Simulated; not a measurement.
## Electronic structure of MoS2 (slab) in real space

```
CELL_PARAMETERS angstrom
3.14312 0.00000 0.00000
-1.57156 2.72202 0.00000
0.00000 0.00000 24.39960
ATOMIC_POSITIONS crystal
S 0.33333 0.66667 0.30738
Mo 0.66667 0.33333 0.37125
S 0.33333 0.66667 0.43510
S 0.00000 0.00000 0.56490
Mo 0.33333 0.66667 0.62877
S 0.00000 0.00000 0.69262
```

Computed without spin polarisation.

Method: DFT PBEsol, scalar-relativistic, plane waves, PAW.

The density is the valence pseudo-density of a PAW calculation; it isn't the true density close to the nuclei.

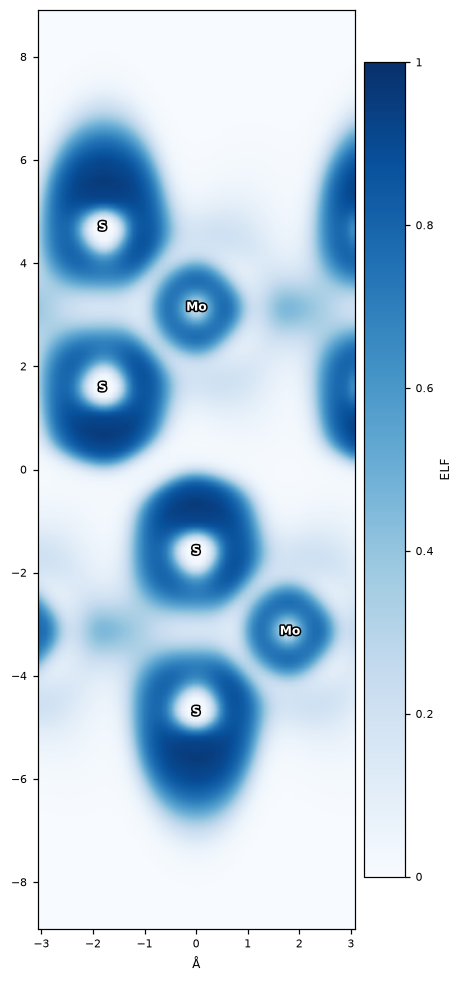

Figure 1. Electron localisation function on the (110) plane of the calculation cell, a cut from vacuum to vacuum.

Read the bonding off the picture.

- The section cuts through S and Mo sites.
- Mo–S (2.39 Å): the ELF peaks at about 0.85 in the valence shell of S, 0.8 Å from its nucleus, and is about 0.45 at the midpoint.
- The features right at Mo lie inside the PAW spheres, where the map follows smoothed inner orbitals and isn't to be read closely.

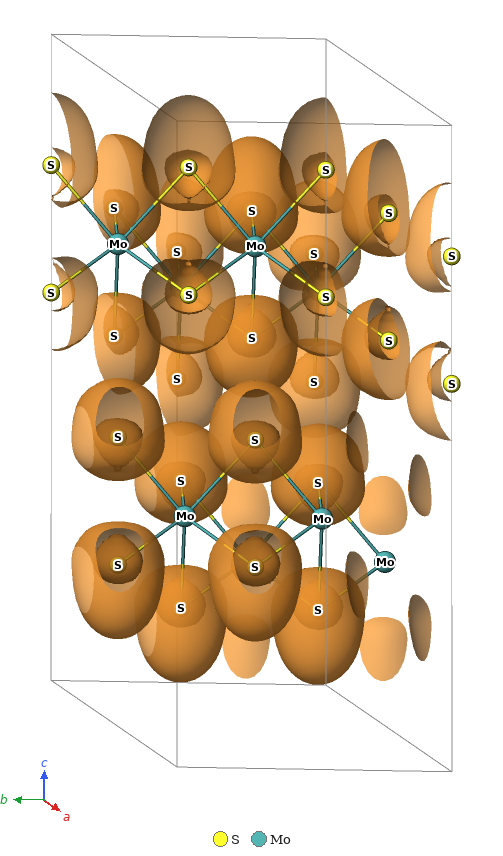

Figure 2. Isosurface of the electron localisation function at 0.7 (orange), seen at an oblique angle. Only the valence region is drawn (cores and ρ < 0.01 e/Å³ removed). Sticks mark near contacts.

Describe the localisation domains.

The ELF exceeds this value in four regions wrapped around S (the valence shell of each), counted in one cell of 6 atoms. Counts are for one cell; the picture repeats the cell along the surface.

Metal or insulator at this level of theory?

It is gapped, with a Kohn–Sham gap of 1.4 eV on the k-point mesh, an upper bound to the gap of this method.

Time and hardware: the PBEsol single point behind this (6 atoms in its input) took 22 s on one thread of AMD EPYC (Zen 3), with a peak memory of 0.44 GiB. Launch command: `dft run input.yaml --threads 1 --pin off --max-ram 2560MiB --backend cpu --events-out ev --progress --plain --runs-dir out`. The host was shared, and the program was a development build.
